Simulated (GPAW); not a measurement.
# CaSi2 (P-3m1) in GPAW: convergence with k mesh

Aim: find how far k mesh must go before the results for CaSi2 settle, at PBE. This setting moves, with any that are tied to it; all else stays.

All numbers are computed with GPAW 26.7.0; they aren't measurements. Logs are shortened: lines on timing, memory, paths and dates and some standing lists are left out, and cuts for length are marked. The log counts tension as positive stress, the text compression.

## (1) The structure

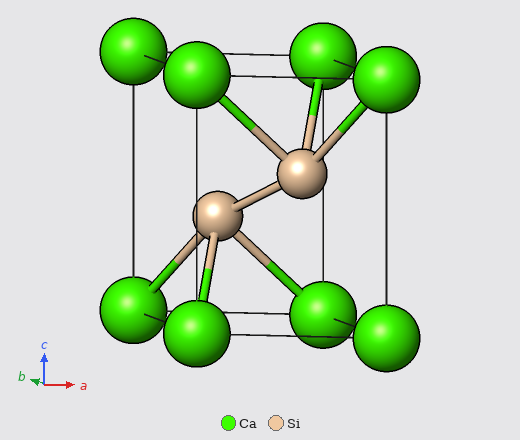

The structure, seen slightly off an axis (calcium green, silicon light orange).

Measurements of this composition are mostly on another form, of space group No. 166.

## (2) With k mesh 2 × 2 × 1

run.py reads:

```python
from ase import Atoms
from ase.dft.bandgap import bandgap
from ase.io import write
from ase.units import GPa
from gpaw import GPAW, PW

atoms = Atoms(['Ca', 'Si', 'Si'],
              cell=[[3.85, 0.0, 0.0],
                    [-1.925, 3.3341978046, 0.0],
                    [0.0, 0.0, 5.2]],
              scaled_positions=[[0.0, 0.0, 0.0],
                                [0.6666666667, 0.3333333333, 0.6],
                                [0.3333333333, 0.6666666667, 0.4]],
              pbc=True)

calc = GPAW(mode=PW(600),
            xc='PBE',
            kpts={'size': (2, 2, 1), 'gamma': True},
            occupations={'name': 'fermi-dirac', 'width': 0.05},
            nbands=19,
            convergence={'density': 1e-05, 'energy': 1e-05},
            maxiter=100,
            txt='gpaw.txt')
atoms.calc = calc
energy = atoms.get_potential_energy()
forces = atoms.get_forces()
stress = atoms.get_stress()
calc.write('gs.gpw')
write('result.traj', atoms)
print(f'Energy: {energy:.6f} eV')
print('Forces (eV/A):')
print(forces.round(4))
print('Stress (GPa):', (stress / GPa).round(3))
print('Fermi level:', round(calc.get_fermi_level(), 4), 'eV')
print(f'Gap: {bandgap(calc)[0]:.4f} eV, direct: {bandgap(calc, direct=True)[0]:.4f} eV')
```

Potentials or basis: GPAW PAW data sets (gpaw-data 1.2.1), pw.

Run with:

```sh
> OMP_NUM_THREADS=1 python run.py
```

It took 4 s on 1 thread of Arm Neoverse V1, shared host; peak memory 0.14 GiB.

What came out:

```
Free energy            : -11.5997 eV
Pressure               : 4.1 GPa
Largest force          : 0.765 eV/Å
Band gap on the k mesh : 0.80 eV, indirect (least direct gap 0.99 eV)
```

## (3) With k mesh 3 × 3 × 2

run.py, as its differences from that of step 2:

```diff
@@ -17,3 +17,3 @@
             xc='PBE',
-            kpts={'size': (2, 2, 1), 'gamma': True},
+            kpts={'size': (3, 3, 2), 'gamma': True},
             occupations={'name': 'fermi-dirac', 'width': 0.05},
```

Potentials or basis: GPAW PAW data sets (gpaw-data 1.2.1), pw.

Run with:

```sh
> OMP_NUM_THREADS=1 python run.py
```

It took 7 s on 1 thread of Arm Neoverse V1, shared host; peak memory 0.15 GiB.

What came out:

```
Free energy            : -13.4959 eV
Pressure               : -0.3 GPa
Largest force          : 1.011 eV/Å
Band gap on the k mesh : none (metal or under the smearing width)
```

## (4) With k mesh 4 × 4 × 2

run.py, as its differences from that of step 3:

```diff
@@ -17,3 +17,3 @@
             xc='PBE',
-            kpts={'size': (3, 3, 2), 'gamma': True},
+            kpts={'size': (4, 4, 2), 'gamma': True},
             occupations={'name': 'fermi-dirac', 'width': 0.05},
```

Run with:

```sh
> OMP_NUM_THREADS=1 python run.py
```

Wall time 8.6 s (1 thread of Arm Neoverse V1, shared host); peak memory 0.15 GiB.

Results:

* Free energy: -13.7511 eV
* Pressure: -0.9 GPa
* Largest force: 0.969 eV/Å
* Band gap on the k mesh: none (metal or under the smearing width)

## (5) With k mesh 4 × 4 × 3

run.py, as its differences from that of step 4:

```diff
@@ -17,3 +17,3 @@
             xc='PBE',
-            kpts={'size': (4, 4, 2), 'gamma': True},
+            kpts={'size': (4, 4, 3), 'gamma': True},
             occupations={'name': 'fermi-dirac', 'width': 0.05},
```

Run with:

```sh
> OMP_NUM_THREADS=1 python run.py
```

Run time: 10 s. Hardware: 1 thread of Arm Neoverse V1, shared host; peak memory 0.15 GiB.

Results (log left out):

- Free energy: -13.6953 eV
- Pressure: -0.5 GPa
- Largest force: 0.809 eV/Å
- Band gap on the k mesh: 0.25 eV, indirect (least direct gap 1.11 eV)

## (6) With k mesh 5 × 5 × 3

run.py, as its differences from that of step 5:

```diff
@@ -17,3 +17,3 @@
             xc='PBE',
-            kpts={'size': (4, 4, 3), 'gamma': True},
+            kpts={'size': (5, 5, 3), 'gamma': True},
             occupations={'name': 'fermi-dirac', 'width': 0.05},
```

Potentials or basis: GPAW PAW data sets (gpaw-data 1.2.1), pw.

Run with:

```sh
> OMP_NUM_THREADS=1 python run.py
```

Wall time 12 s (1 thread of Arm Neoverse V1, shared host); peak memory 0.15 GiB.

Results (log left out):

| Item | Value |
| --- | --- |
| Free energy | -13.7841 eV |
| Pressure | -0.7 GPa |
| Largest force | 0.781 eV/Å |
| Band gap on the k mesh | 0.46 eV, indirect (least direct gap 1.40 eV) |

## (7) With k mesh 6 × 6 × 4

run.py, as its differences from that of step 6:

```diff
@@ -17,3 +17,3 @@
             xc='PBE',
-            kpts={'size': (5, 5, 3), 'gamma': True},
+            kpts={'size': (6, 6, 4), 'gamma': True},
             occupations={'name': 'fermi-dirac', 'width': 0.05},
```

Run with:

```sh
> OMP_NUM_THREADS=1 python run.py
```

It took 21 s on 1 thread of Arm Neoverse V1, shared host; peak memory 0.17 GiB.

Results (log left out):

```yaml
Free_energy: -13.8231 eV
Pressure: -0.9 GPa
Largest_force: 0.833 eV/Å
Band_gap_on_the_k_mesh: none (metal or under the smearing width)
```

## (8) With k mesh 7 × 7 × 5

run.py, as its differences from that of step 7:

```diff
@@ -17,3 +17,3 @@
             xc='PBE',
-            kpts={'size': (6, 6, 4), 'gamma': True},
+            kpts={'size': (7, 7, 5), 'gamma': True},
             occupations={'name': 'fermi-dirac', 'width': 0.05},
```

Run with:

```sh
> OMP_NUM_THREADS=1 python run.py
```

Wall time 27 s (1 thread of Arm Neoverse V1, shared host); peak memory 0.18 GiB.

Results (log left out):

```
Free energy            : -13.8262 eV
Pressure               : -1.0 GPa
Largest force          : 0.855 eV/Å
Band gap on the k mesh : none (metal or under the smearing width)
```

## (9) With k mesh 9 × 9 × 6

run.py, as its differences from that of step 8:

```diff
@@ -17,3 +17,3 @@
             xc='PBE',
-            kpts={'size': (7, 7, 5), 'gamma': True},
+            kpts={'size': (9, 9, 6), 'gamma': True},
             occupations={'name': 'fermi-dirac', 'width': 0.05},
```

Potentials or basis: GPAW PAW data sets (gpaw-data 1.2.1), pw.

Run with:

```sh
> OMP_NUM_THREADS=1 python run.py
```

It took 50 s on 1 thread of Arm Neoverse V1, shared host; peak memory 0.21 GiB.

The run converged. Its results:

```
Free energy            : -13.8361 eV
Pressure               : -1.0 GPa
Largest force          : 0.841 eV/Å
Band gap on the k mesh : none (metal or under the smearing width)
```

## (10) With k mesh 11 × 11 × 7

run.py, as its differences from that of step 9:

```diff
@@ -17,3 +17,3 @@
             xc='PBE',
-            kpts={'size': (9, 9, 6), 'gamma': True},
+            kpts={'size': (11, 11, 7), 'gamma': True},
             occupations={'name': 'fermi-dirac', 'width': 0.05},
```

Potentials or basis: GPAW PAW data sets (gpaw-data 1.2.1), pw.

Run with:

```sh
> OMP_NUM_THREADS=1 python run.py
```

gpaw.txt:

```text
__  _  _
 | _ |_)|_||  |
 |__||  | ||/\| - 26.7.0

Input parameters:
  mode=PW(ecut=600.0),
  convergence={'density': 1e-05, 'energy': 1e-05},
  kpts=MonkhorstPack(size=(11, 11, 7), gamma=True),
  maxiter=100,
  nbands=19,
  occupations=Occupations(name='fermi-dirac', width=0.05),
  xc=XC(name='PBE')

Diagonalizing LCAO Hamiltonian
Converting LCAO to pw mode

         Si  Si

       Ca

Atoms  # Å, Bohr magnetons
|   | symbol |         x |        y |        z |    initial magnetic moments |
|---|--------|-----------|----------|----------|-----------------------------|
| 0 |     Ca |  0.000000 | 0.000000 | 0.000000 | ( 0.0000,  0.0000,  0.0000) |
| 1 |     Si |  1.925000 | 1.111399 | 3.120000 | ( 0.0000,  0.0000,  0.0000) |
| 2 |     Si | -0.000000 | 2.222799 | 2.080000 | ( 0.0000,  0.0000,  0.0000) |

Unit cell  # Å
| periodic |         x |        y |        z |  lengths |     angles |
|----------|-----------|----------|----------|----------|------------|
|      yes |  3.850000 | 0.000000 | 0.000000 | 3.850000 |  90.000000 |
|      yes | -1.925000 | 3.334198 | 0.000000 | 3.850000 |  90.000000 |
|      yes |  0.000000 | 0.000000 | 5.200000 | 5.200000 | 120.000000 |

Number of symmetries: 12
Symmetry operations  # r_c * U_cc + t_c -> r_c
|    | kind |            matrix            |
|----|------|------------------------------|
|  0 |  σ   |  1, 1, 0,  0,-1, 0,  0, 0, 1 |
|  1 |  S6  |  1, 1, 0, -1, 0, 0,  0, 0,-1 |
|  2 |  E   |  1, 0, 0,  0, 1, 0,  0, 0, 1 |
|  3 |  C2  |  1, 0, 0, -1,-1, 0,  0, 0,-1 |
|  4 |  C2  |  0, 1, 0,  1, 0, 0,  0, 0,-1 |
|  5 |  C3  |  0, 1, 0, -1,-1, 0,  0, 0, 1 |
|  6 |  S6  |  0,-1, 0,  1, 1, 0,  0, 0,-1 |
|  7 |  σ   |  0,-1, 0, -1, 0, 0,  0, 0, 1 |
|  8 |  σ   | -1, 0, 0,  1, 1, 0,  0, 0, 1 |
|  9 |  i   | -1, 0, 0,  0,-1, 0,  0, 0,-1 |
| 10 |  C3  | -1,-1, 0,  1, 0, 0,  0, 0, 1 |
| 11 |  C2  | -1,-1, 0,  0, 1, 0,  0, 0,-1 |

BZ-sampling:
  Number of BZ points: 847
  Number of IBZ points: 94

  Monkhorst-Pack size: [11, 11, 7]
  Monkhorst-Pack shift: [0, 0, 0]

K-points  # in reciprocal-cell coordinates
|     |                                coordinates |     weight |
|-----|--------------------------------------------|------------|
|   0 | (  0.00000000,   0.00000000,   0.00000000) | 0.00118064 |
|   1 | (  0.00000000,   0.00000000,   0.14285714) | 0.00236128 |
|   2 | (  0.00000000,   0.00000000,   0.28571429) | 0.00236128 |
|   3 | (  0.00000000,   0.00000000,   0.42857143) | 0.00236128 |
|   4 | (  0.09090909,   0.00000000,  -0.42857143) | 0.00708383 |
|   5 | (  0.09090909,   0.00000000,  -0.28571429) | 0.00708383 |
|   6 | (  0.09090909,   0.00000000,  -0.14285714) | 0.00708383 |
|   7 | (  0.09090909,   0.00000000,   0.00000000) | 0.00708383 |
|   8 | (  0.09090909,   0.00000000,   0.14285714) | 0.00708383 |
|   9 | (  0.09090909,   0.00000000,   0.28571429) | 0.00708383 |
| ... |                                            |            |
|  93 | (  0.45454545,   0.45454545,   0.42857143) | 0.01416765 |

Plane wave coefficients: 2252
Cutoff: 600.0 eV

Spin-components: 1 (collinear spins)
Bands:           19
Projectors:      15
Spin-degeneracy: 2
Datatype:        complex128

Parallelization:
  kpt:    1
  domain: 1
  band:   1

Density:
  Valence electrons: 18.0
  Components: 1
  Grid points: [24 24 30]
  Charge: 0.0  # |e|

Potential:
  Grid points: [24 24 30]

species:
  Ca:
    name:    Calcium
    Z:       20.0
    valence: 10
    core:    10
    charge:  0.0  # [|e|]
    compensation charges:
      type: gauss
      rc: 0.37  # [Å]
      lmax: 2
    cutoffs:
      filter: 2.10  # [Å]
      core: 1.17  # [Å]
    projectors
    | kind |    occ | energy [eV] | rcut [Å] |
    |------|--------|-------------|----------|
    |   3s |  2.000 |     -47.086 |    1.175 |
    |   4s |  2.000 |      -3.766 |    1.175 |
    |   3p |  6.000 |     -28.008 |    1.154 |
    |    p |        |      -0.797 |    1.154 |
    |    d |        |       0.000 |    0.937 |

    Using partial waves for Ca as LCAO basis

  Si:
    name:    Silicon
    Z:       14.0
    valence: 4
    core:    10
    charge:  0.0  # [|e|]
    compensation charges:
      type: gauss
      rc: 0.33  # [Å]
      lmax: 2
    cutoffs:
      filter: 1.86  # [Å]
      core: 2.06  # [Å]
    projectors
    | kind |    occ | energy [eV] | rcut [Å] |
    |------|--------|-------------|----------|
    |   3s |  2.000 |     -10.812 |    1.058 |
    |   3p |  2.000 |      -4.081 |    1.058 |
    |    s |        |      16.399 |    1.058 |
    |    p |        |      23.130 |    1.058 |
    |    d |        |       0.000 |    1.058 |

    Using partial waves for Si as LCAO basis

Reference energy: -34283.557733  # eV

eigensolver:
  PPCG
  Converge bands: occupied
  niter=2

density mixing:
  MSR1-Mixer
  Pratt-step length: 0.05
  Maximum mixing coefficient: 0.75
  Old densities: 10
  SVD Regularization: 0.005
  Good broyden scale: 1.0
  Trust region scale: 1.0
  Backstep threshold: 4.0
  History deletion threshold: 6.0
  Fourier metric: weight=20.0, sigma=0.015

occupation numbers:
  Fermi-Dirac:
    width: 0.0500  # eV

poisson solver:
  ecut: 4800.0  # eV

xc functional:
  name: PBE with 2 nearest neighbor stencil

convergence criteria:
- Maximum integral of absolute [dens]ity change: 1e-05 electrons / valence electron
- Maximum [total energy] change in last 3 cyles: 1e-05 eV / valence electron
- Maximum integral of absolute [eigenst]ate change: 4e-08 eV^2 / valence electron
maximum number of iterations: 100

SCF iterations
|iter     | |      energy | eigst |  dens |
|---------|-|-------------|-------|-------|
|iter:   1| |  -13.784382 | +0.14 |       |
|iter:   2| |  -13.861296 | -1.31 | -1.10 |
|iter:   3| |  -13.869308 | -3.06 | -1.15 |
|iter:   4| |  -13.838043 | -2.87 | -1.37 |
|iter:   5| |  -13.835397 | -4.03 | -2.06 |
|iter:   6| |  -13.835214 | -4.77 | -2.48 |
|iter:   7| |  -13.835214 | -5.84 | -3.09 |
|iter:   8| |  -13.835215c| -7.40c| -3.80 |
|iter:   9| |  -13.835215c| -7.44c| -4.28 |
|iter:  10| |  -13.835215c| -8.44c| -5.16c|

Converged in 10 steps
Energy contributions relative to reference atoms: (reference = -34283.557733)

Energy contributions:
  Kinetic:          12.300522
  Coulomb:          -8.175771
  Zero:             -0.562116
  External:          0.000000
  Xc:              -17.396651
  Entropy:          -0.002398
  Spinorbit:         0.000000
  ----------------------------
  Free energy:     -13.836414
  Extrapolated:    -13.835215

dipole moment: (-6.356468, -11.009726, -17.170719)  # |e|*Ang

Fermi level: 6.301
Eigenvalues  # (at kpt = [0.000, 0.000, 0.000])
| band index |      eig [eV] | occ [0-2] |
|------------|---------------|-----------|
|          0 |       -35.365 |     2.000 |
|          1 |       -16.486 |     2.000 |
|          2 |       -16.338 |     2.000 |
|          3 |       -16.338 |     2.000 |
|          4 |        -5.173 |     2.000 |
|          5 |         1.527 |     2.000 |
[... 9 lines left out ...]
|         15 |         9.415 |     0.000 |
|         16 |         9.415 |     0.000 |
|        ... |               |           |
|         18 |        13.268 |     0.000 |

No gap
No difference between direct/indirect transitions

Forces  # eV/Ang
|        x |        y |        z |
|----------|----------|----------|
| -0.00000 |  0.00000 |  0.00000 |  # Ca   0
| -0.00000 |  0.00000 | -0.84534 |  # Si   1
|  0.00000 | -0.00000 |  0.84534 |  # Si   2

Stress tensor  # eV/Ang^3
|         x |         y |        z |
|-----------|-----------|----------|
| -0.002079 |  0.000000 | 0.000000 |
|  0.000000 | -0.002079 | 0.000000 |
|  0.000000 |  0.000000 | 0.022247 |

# Writing to gs.gpw (mode='')
```

Wall time 74 s (1 thread of Arm Neoverse V1, shared host); peak memory 0.25 GiB.

Results:

```yaml
Free_energy: -13.8364 eV
Pressure: -1.0 GPa
Largest_force: 0.845 eV/Å
Band_gap_on_the_k_mesh: none (metal or under the smearing width)
```

## (11) The series at a glance

| k mesh | energy less the tightest run, at zero smearing (meV/atom) | pressure (GPa) | largest force (eV/Å) | gap on the mesh (eV) | SCF cycles | CPU time (s) | peak memory (GiB) |
| --- | --- | --- | --- | --- | --- | --- | --- |
| 2 × 2 × 1 | 745.24 | 4.06 | 0.765 | 0.798 | 10 | 4 | 0.14 |
| 3 × 3 × 2 | 115.90 | -0.33 | 1.011 | 0.000 | 10 | 7 | 0.15 |
| 4 × 4 × 2 | 29.05 | -0.91 | 0.969 | 0.000 | 10 | 8.6 | 0.15 |
| 4 × 4 × 3 | 47.11 | -0.55 | 0.809 | 0.247 | 11 | 10 | 0.15 |
| 5 × 5 × 3 | 17.17 | -0.75 | 0.781 | 0.455 | 10 | 12 | 0.15 |
| 6 × 6 × 4 | 4.52 | -0.92 | 0.833 | 0.000 | 10 | 21 | 0.17 |
| 7 × 7 × 5 | 3.76 | -0.97 | 0.855 | 0.000 | 10 | 27 | 0.18 |
| 9 × 9 × 6 | 0.08 | -0.96 | 0.841 | 0.000 | 10 | 50 | 0.21 |
| 11 × 11 × 7 | 0.00 | -0.97 | 0.845 | 0.000 | 10 | 74 | 0.25 |

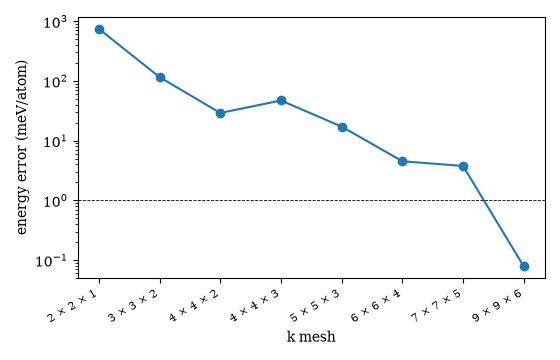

Size of the energy error against the tightest run, which is left out; errors under 0.01 meV/atom are drawn at 0.01, and the dashed line marks 1 meV/atom.

Against the tightest run, the energy stays within 1 meV/atom from 9 × 9 × 6 on; the pressure stays within 0.1 GPa from 6 × 6 × 4 on; the largest force stays within 0.005 eV/Å from 9 × 9 × 6 on; the gap on the mesh stays within 0.01 eV from 6 × 6 × 4 on. Meshes of other sizes hit other points, so gaps and Fermi surfaces needn't settle smoothly. The tightest run that finished is the yardstick and may itself not be fully converged.
